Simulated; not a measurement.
## Band-structure calculation, with input and output: MgZnO2 (part 2 of 2)

The same run, continued: MgZnO2 (4 atoms in the cell); DFT, HSE06, plane waves, PAW, no spin polarisation; cutoff 420 eV, 6×6×4 k-mesh, fixed occupations. The structure derives from a Materials Project entry. The geometry comes from this level: r2SCAN (a point of a series of strains). It belongs to a series of runs on one base structure; here: hydrostatic strain -4.0%.

Output, continued:
```
  k-point 0: bands = ["-69.8053", "-34.7357", "-34.6934", "-34.6934", "-12.9451", "-11.8375", "0.0881", "0.0881", "0.6050", "1.3565", "1.3565", "1.4142", "4.9918", "4.9918", "6.4015", "6.7514", "6.7514", "10.6801", "16.1776", "18.5135", "23.0781", "23.0781"]
  k-point 1: bands = ["-69.8053", "-34.7358", "-34.6934", "-34.6934", "-12.8205", "-11.9791", "0.0864", "0.0864", "0.2674", "1.3448", "1.3448", "2.0168", "5.0417", "5.0417", "5.7552", "6.7210", "6.7210", "11.6307", "15.3542", "19.2935", "22.8848", "22.8848"]
  k-point 2: bands = ["-69.8053", "-34.7359", "-34.6934", "-34.6934", "-12.6268", "-12.1898", "0.0780", "0.0847", "0.0847", "1.3333", "1.3333", "2.5556", "5.0932", "5.0932", "5.1208", "6.6888", "6.6888", "13.0359", "14.0767", "20.8906", "21.2002", "22.7372"]
  k-point 23: bands = ["-69.8011", "-34.7422", "-34.7280", "-34.7237", "-11.9534", "-11.5255", "0.3094", "0.5737", "0.7743", "1.2913", "1.5903", "1.8001", "2.8347", "3.4759", "4.0664", "5.1848", "5.7528", "16.6609", "17.2686", "18.0282", "18.0813", "19.3527"]
```

File rho_z.tsv:
```
# z_ang	rho[e/angstrom^3]
# format = dft-planar-average/11
# lattice	3.130919942	0.000000000	0.000000000
# lattice	-1.565459971	2.711456207	0.000000000
# lattice	0.000000000	0.000000000	4.925003020
# sites	4
# site	12	-0.000000000	1.807637472	2.443340886
# site	30	1.565459971	0.903818736	0.012583673
# site	8	-0.000000000	1.807637472	4.345336778
# site	8	1.565459971	0.903818736	1.925844017
0.000000	2.130007e0
0.136806	1.789979e0
0.273611	1.145526e0
0.410417	6.226028e-1
0.547223	3.430107e-1
0.684028	2.170097e-1
0.820834	1.636658e-1
0.957639	1.522762e-1
1.094445	1.749096e-1
1.231251	2.317187e-1
1.368056	3.325874e-1
1.504862	4.866557e-1
1.641668	6.738345e-1
1.778473	8.553265e-1
1.915279	1.037336e0
2.052085	1.283811e0
2.188890	1.608887e0
2.325696	1.870356e0
2.462502	1.851042e0
2.599307	1.475519e0
2.736113	9.154837e-1
2.872918	4.438694e-1
3.009724	1.942682e-1
3.146530	1.137368e-1
3.283335	1.063791e-1
3.420141	1.292126e-1
3.556947	1.786297e-1
3.693752	2.616211e-1
3.830558	3.933089e-1
3.967364	5.780251e-1
4.104169	7.809449e-1
4.240975	9.522453e-1
4.377780	1.082009e0
4.514586	1.234733e0
4.651392	1.525787e0
4.788197	1.938919e0
```

File v_z.tsv:
```
# z_ang	v_es[eV]	v_tot[eV]
# format = dft-planar-average/11
# xc	hse06
# density_cutoff_ev	1680
# datasets	Mg=:simpson_from_first_knot:soft:fock:shift=0	Zn=:simpson_from_first_knot:soft:fock:shift=0	O=:simpson_from_first_knot:soft:fock:shift=0
# lattice	3.130919942	0.000000000	0.000000000
# lattice	-1.565459971	2.711456207	0.000000000
# lattice	0.000000000	0.000000000	4.925003020
# sites	4
# site	12	-0.000000000	1.807637472	2.443340886
# site	30	1.565459971	0.903818736	0.012583673
# site	8	-0.000000000	1.807637472	4.345336778
# site	8	1.565459971	0.903818736	1.925844017
0.000000	-1.182352e0	-1.252218e1
0.136806	2.802969e-1	-1.044860e1
0.273611	1.436995e0	-8.497052e0
0.410417	2.908341e0	-6.067958e0
0.547223	4.694448e0	-3.261653e0
0.684028	6.661441e0	-3.364383e-1
0.820834	8.574892e0	1.881953e0
0.957639	9.932904e0	3.130618e0
1.094445	1.046405e1	3.657032e0
1.231251	1.021145e1	3.042669e0
1.368056	8.675058e0	9.809236e-1
1.504862	6.436245e0	-1.874891e0
1.641668	4.087893e0	-4.890603e0
1.778473	1.628842e0	-7.922908e0
1.915279	-8.195695e-1	-1.089304e1
2.052085	-3.005017e0	-1.331299e1
2.188890	-4.455209e0	-1.474713e1
2.325696	-4.776129e0	-1.477177e1
2.462502	-3.649801e0	-1.313270e1
2.599307	-1.394314e0	-1.015813e1
2.736113	1.049223e0	-6.881713e0
2.872918	3.649023e0	-3.415382e0
3.009724	6.151206e0	-1.490277e-1
3.146530	8.044615e0	2.003777e0
3.283335	9.341399e0	3.211850e0
3.420141	1.015442e1	3.771858e0
3.556947	1.063888e1	3.847183e0
3.693752	1.021152e1	2.831475e0
3.830558	8.539457e0	3.716910e-1
3.967364	6.331956e0	-2.638616e0
4.104169	3.599113e0	-6.067610e0
4.240975	7.165089e-1	-9.595992e0
4.377780	-1.540473e0	-1.248772e1
4.514586	-2.818222e0	-1.428494e1
4.651392	-3.099602e0	-1.482715e1
4.788197	-2.531216e0	-1.422167e1
```

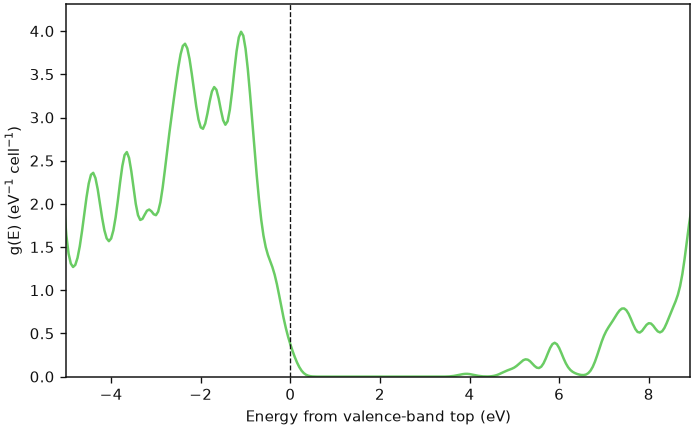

Figure 1. Density of states (the curve is built from the levels of the k mesh with Gaussians 0.4 eV wide, which also blur the band edges), with energies from the valence-band top. There is a gap of 3.93 eV on the k-point mesh. Small ripples come from the finite k-point mesh.

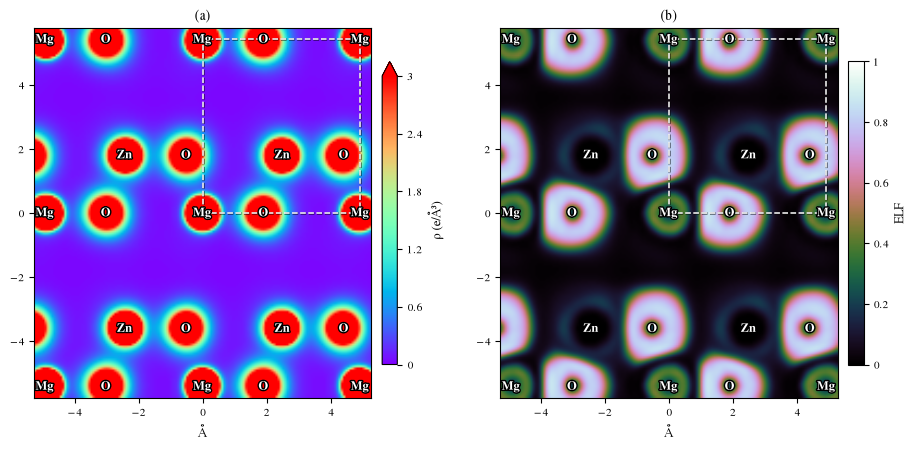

Figure 2. (a) valence charge density (pseudo); (b) electron localisation function on the (110) plane of the conventional cell. The section cuts through Mg, Zn and O sites. Mg–O (1.88 Å): ρ is about 0.55 e/Å³ halfway; the ELF is about 0.35 at the midpoint. Zn–O (1.90 Å): the density is about 0.7 e/Å³ at the midpoint; the ELF is about 0.25 at the midpoint. Away from the nuclei the density in this plane falls to 0.02 e/Å³ at its lowest. The fields are those of the smooth PAW valence density.

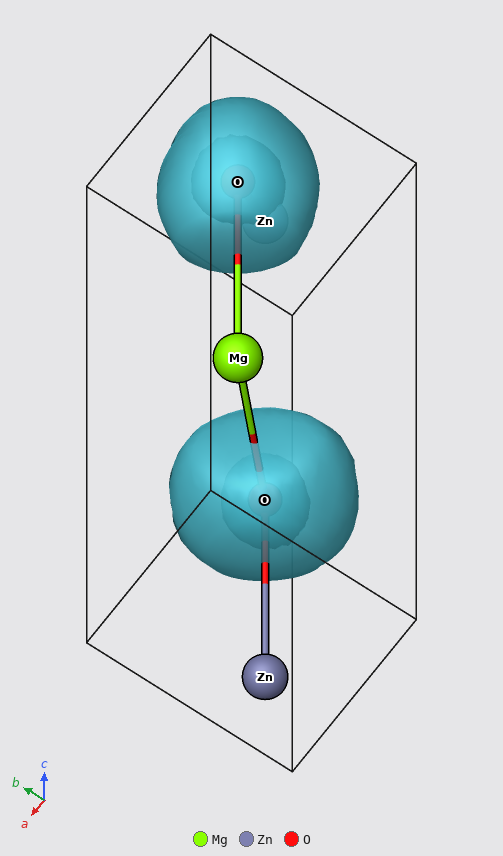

Figure 3. Isosurface of the electron localisation function at 0.75 (cyan), seen at an oblique angle. Only the valence region is drawn (cores and ρ < 0.01 e/Å³ removed). Sticks mark near contacts. The outline is the cell set on symmetry axes. Values along some short contacts: Mg–O (1.88 Å): the ELF is about 0.35 at the midpoint. Zn–O (1.90 Å): the ELF is about 0.25 at the midpoint.

This output came from the following input.

Input:
```yaml
crystal:
  lattice:
    - [3.1309199423, 0.0, 0.0]
    - [-1.5654599712, 2.7114562073, 0.0]
    - [0.0, 0.0, 4.9250030203]
  atoms:
    - { symbol: Mg, position: [0.3333333333, 0.6666666667, 0.4961095203] }
    - { symbol: Zn, position: [0.6666666667, 0.3333333333, 0.0025550589] }
    - { symbol: O, position: [0.3333333333, 0.6666666667, 0.8823013427] }
    - { symbol: O, position: [0.6666666667, 0.3333333333, 0.3910340783] }
kpoints:
  mp_grid: { grid: [6, 6, 4] }
  band_path:
    path:
      - [0.0, 0.0, 0.0]
      - [0.5, 0.0, 0.0]
      - [0.3333333333, 0.3333333333, 0.0]
      - [0.0, 0.0, 0.5]
      - [0.5, 0.0, 0.5]
      - [0.3333333333, 0.3333333333, 0.5]
    npoints: 1
hamiltonian:
  xc: hse06
scf:
  occupations: { method: fixed }
  n_extra_bands: 5
output:
  forces: true
  stress: true
  eigenvalues: true
  write_density: true
  write_potential: true
  elf: true
  volumetric_format: npy
```

Launch command:
```bash
dft run input.yaml --threads 4 --pin off --max-ram 4608MiB --backend cpu --events-out ev --progress --plain --runs-dir out
```

Summary:

```csv
quantity,value
outcome,converged
space group (tolerance 0.01 Å),P3m1 (156)
electrons treated,34
free energy,−6380.5323 eV
Fermi energy,6.751 eV
gap on the k-point mesh,3.93 eV
pressure,22.49 GPa
largest force (length of the vector),0.032 eV/Å
hardware,"4 threads of Arm Neoverse V1, 24 GiB of memory available, shared host"
wall time,29 s (CPU time 1.7 min)
peak memory,1.3 GiB
```

Warnings of the run: the exchange loop's threshold is looser than advised for the stress; the SCF threshold is looser than advised for the printed stress. The cell is under a pressure of 22 GPa at this level, so it is not at its volume of zero pressure.
